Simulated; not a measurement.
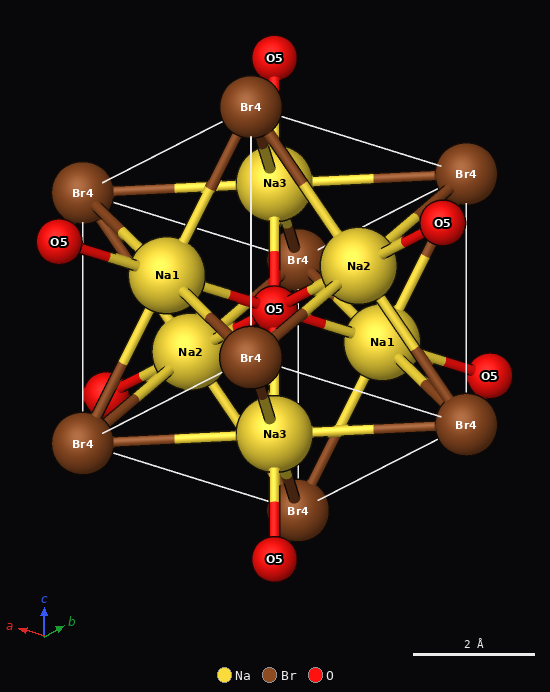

Reference structure: a crystal of Na$_{3}$BrO (built on the database structure type) at its r2SCAN-relaxed geometry. Style: ball-and-stick. Shown: the cell of the calculation, from a free direction.

Computed with an electronic-structure code, DFT, r2SCAN, plane waves, PAW. Set-up: plane-wave cutoff 500 eV; k-point mesh 6 × 6 × 6; occupations fixed; no spin polarisation.

Change: The cell is strained by +1.8 % along [1 −1 0], −1.8 % along [1 1 0], none along the third axis (volume 0.0 %). The atoms were relaxed with r2SCAN under that strain, and this is a single point on that geometry.

Q: What is the effect?

A: Energy change: +1.7 meV per atom. Pressure: 0.0 GPa before, 0.0 GPa after. The principal stresses (compression positive) are 0.9 GPa along [1 1 0], −0.8 GPa along [1 −1 0], none along the third axis. All forces vanish by symmetry. Near-neighbour distances before and after: Br–Na 3.207 → 3.150 to 3.265 Å. The space group (tolerance 0.01 Å) goes from Pm-3m (No. 221) to Cmmm (No. 65).

The changed structure in the same view:

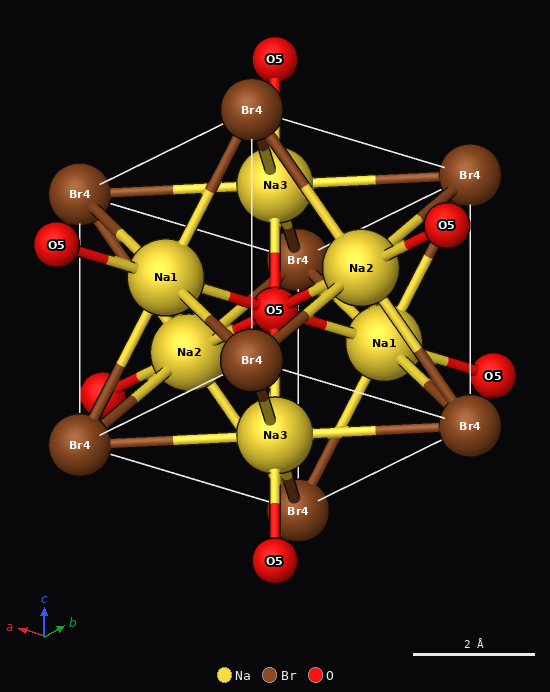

Run times: of two timed runs behind this (r2SCAN single point; inputs of 5 atoms), the shorter took 2.7 s of wall time and the longer 6.2 s, on 4 threads of Arm Neoverse V1. Launch command: `dft run input.yaml --threads 4 --pin off --max-ram 4608MiB --backend cpu --events-out ev --progress --plain --runs-dir out`. The hosts were shared, and the program was a development build.
